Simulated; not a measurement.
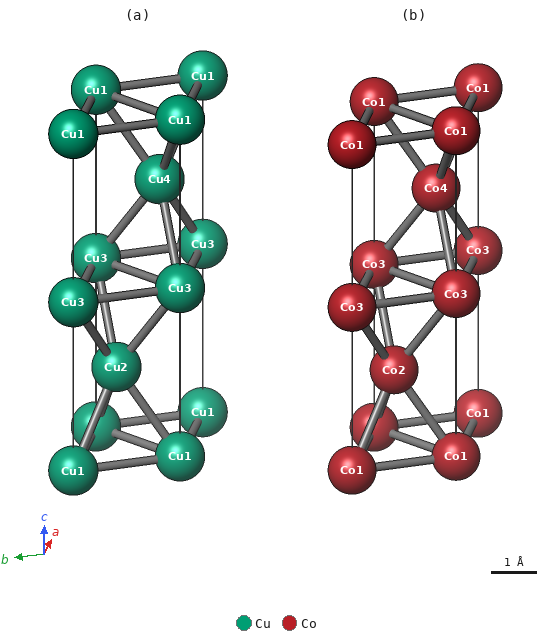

Left: a crystal of Cu (set up in P6_3/mmc). Right: the same structure after one change, at the same scale. The picture is a ball-and-stick view of the cell of the calculation, seen from a free direction.

Method: DFT PBEsol, scalar-relativistic, plane waves, PAW. (plane-wave cutoff 420 eV; k-point mesh 18 × 18 × 6; occupations gaussian; smearing width 0.1 eV) Spin polarisation is switched on in some of the runs only.

What distinguishes the right structure from the left one?

Every copper atom is replaced by cobalt, which gives Co. Cell and atoms are relaxed again (to zero pressure within 0.1 GPa, forces under 0.01 eV/Å).

And its effect?

The volume per atom goes from 11.32 to 10.39 Å³. The drawn cell changes as follows: a = b 2.520 → 2.455 Å (−2.6 %), c 8.235 → 7.966 Å (−3.3 %); the volume changes by −8.2 %. The space group stays P6_3/mmc (No. 194). The absolute magnetisation per cell goes from 0.00 to 6.92 μB (net moment 0.00 and 6.39 μB). It is metallic before and after.

Of two of the runs behind this (PBEsol cell relaxation; inputs of 4 atoms), the shorter took 28 s of wall time and the longer 60 s, on one thread of AMD EPYC 9R45 (Zen 5). The hosts were shared with other jobs. The program was a development build.
